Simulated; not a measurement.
Cell and atoms:

```
B N
1.0
     3.62468    0.00000    0.00000
     0.00000    3.62468    0.00000
     0.00000    0.00000    3.62468
B N
4 4
Direct
  0.00000 0.00000 0.00000
  0.00000 0.50000 0.50000
  0.50000 0.00000 0.50000
  0.50000 0.50000 0.00000
  0.25000 0.25000 0.75000
  0.25000 0.75000 0.25000
  0.75000 0.25000 0.25000
  0.75000 0.75000 0.75000
```

What crystal do these data define?

Formula: BN. The atoms follow space group F-43m (No. 216); the Bravais lattice is face-centred cubic. This arrangement goes by the name zinc blende (sphalerite type). Counting shared atoms by their share gives 4 B, 4 N, or 8 atoms. Each B has four N in a tetrahedral arrangement at 1.57 Å. The N atoms are each bonded to four B in a tetrahedral arrangement at 1.57 Å. The bonds build a three-dimensional framework.

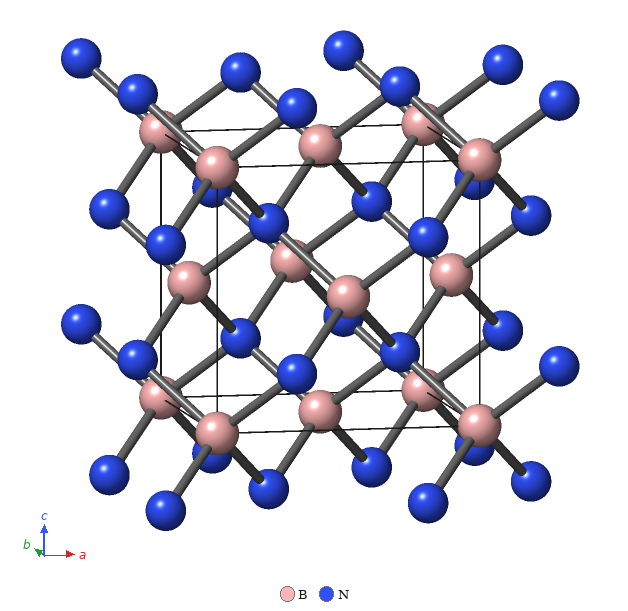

Structure drawing (ball-and-stick), viewed slightly off an axis. The conventional unit cell is drawn as a box. Atoms of adjacent cells appear where they bond to atoms in the box. Colours: boron pink, nitrogen blue.

Origin of the cell: a structure listed in the Materials Project, with elements exchanged, so it need not be a known form of the compound. The picture shows the end point of a geometry optimisation with DFT PBE, scalar-relativistic, plane waves, PAW.

Run time: the PBE cell relaxation behind this (2 atoms in its input) took 1.2 s of wall time on one thread of Intel Xeon Platinum 8581C (Emerald Rapids), with a peak memory of 0.34 GiB. Launch command: `dft run input.yaml --threads 1 --pin off --max-ram 2560MiB --backend cpu --events-out ev --progress --plain --runs-dir out`. The host was shared, so the time is rough. The program was a development build.
